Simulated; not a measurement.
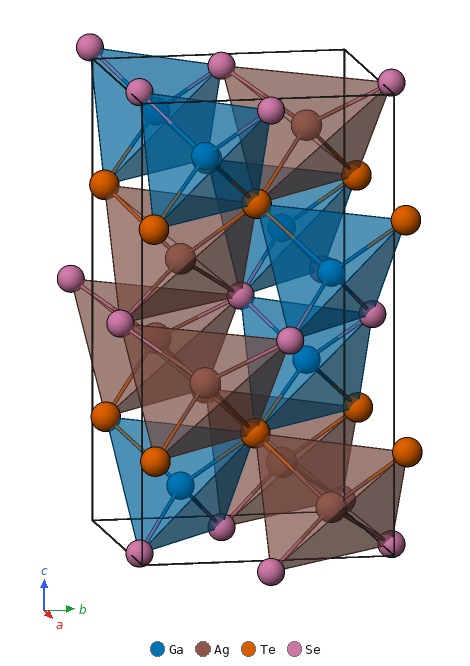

The crystal in a polyhedral representation, seen slightly off an axis. The conventional unit cell is outlined; an atom on or near a face, edge or corner is repeated at each equivalent position. A few atoms beyond the faces are included.

GaAgTeSe, space group I2_12_12_1 (No. 24), a = 6.099 Å, b = 6.309 Å, c = 11.519 Å, α = 90.00°, β = 90.00°, γ = 90.00°. It goes back to a structure listed in the Materials Project. Earlier steps of the study, as a rule a relaxation of our own, may have changed the cell and positions, so they can lie some per cent off the listed ones. It went into a calculation with the program.

This one geometry was computed with an electronic-structure code (DFT, plane waves, PAW) at four levels of theory: HSE06, PBE0, PBE and r2SCAN. It was relaxed beforehand with r2SCAN.

### Which level gives the highest pressure at this volume, and what does that say about its equilibrium volume?

Highest: PBE (1.6 GPa), which points to the largest equilibrium volume. Lowest, with the smallest volume: HSE06 (0.3 GPa), PBE0 (0.2 GPa) and r2SCAN (0.0 GPa). Levels within 0.5 GPa of each other can't be told apart.

### How does the band gap change with the level of theory?

PBE: a gap of 0.34 eV, direct; r2SCAN: a gap of 0.79 eV, direct; HSE06: a gap of 1.28 eV, direct; PBE0: a gap of 1.88 eV, direct.

### Collect the results in a table.

| level | cutoff (eV) | k-mesh of the run's cell | gap (eV) | pressure (GPa) |
| --- | --- | --- | --- | --- |
| HSE06 | 420 | 4×4×4 | 1.28 | 0.3 |
| PBE0 | 420 | 4×4×4 | 1.88 | 0.2 |
| PBE | 420 | 6×6×6 | 0.34 | 1.6 |
| r2SCAN | 500 | 6×6×6 | 0.79 | 0.0 |

Gaps are taken on the k-mesh, the band path or extra points of each run.

Wall-clock times with 8 atoms in the input: PBE band structure, 47 s; r2SCAN single point, 54 s; HSE06 single point, 7.9 min; PBE0 single point, 8 min. They ran on 4 threads of Arm Neoverse V1. Launch command: `dft run input.yaml --threads 4 --pin off --max-ram 5529MiB --backend cpu --events-out ev --progress --plain --runs-dir out`. This isn't a like-for-like benchmark. The hosts were shared with other jobs. The program was a development build.
